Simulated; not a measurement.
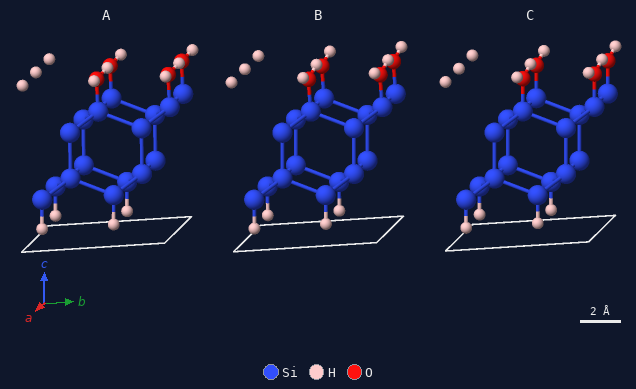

3 geometries from one constrained relaxation of a slab of composition Si4H2O (cut from the Fd-3m phase), in shuffled order. A ball-and-stick model of the cell of the calculation, outlined in the plane, without the vacuum (origin shifted), seen slightly off an axis.

Case: clean slab, lower planes held. The slab is the (1 1 1) face of Si. 8 atoms are held fixed.

All numbers below come from an electronic-structure code, DFT PBE+D3(BJ), scalar-relativistic, plane waves, PAW. Set-up: plane-wave cutoff 420 eV; k-point mesh 3 × 3 × 1; occupations gaussian; smearing width 0.05 eV; no spin polarisation; dipole correction; atoms relaxed in a fixed cell; force threshold 0.03 eV/Å; at most 70 steps.

**Put them in the order of the run, from the start to the converged end.**

C, B, A. They are steps 0, 1, 6, at +0.533 eV per cell of the calculation, +0.235 eV per cell of the calculation relative to the last. The largest moves, 0.21 Å, are those of H atoms. Largest moves by element: H 0.21 Å, O 0.16 Å, Si 0.04 Å. The cell doesn't change. Among the contacts that change: H–Si 1.440 → 1.502 Å, H–O 0.980 → 0.972 Å, O–Si 1.681 → 1.688 Å. Among the angles between lasting bonds that change: Si–O–H 129.5° → 114.0°, Si–Si–O 109.5° → 105.3°. Over 4 accepted moves (6 points after the start) the energy falls by 0.533 eV per cell of the calculation. Largest force component left free by the constraints: 1.2 eV/Å at the start, 0.027 eV/Å at the end. The line search rejected the trial step at point 3 of the run, counted from 0. 1 step only repeated the SCF at the same geometry. The run took 45 s on 4 threads of AMD EPYC 9R45 96-Core Processor (Zen 5), on a shared host, peak memory 2.2 GiB.
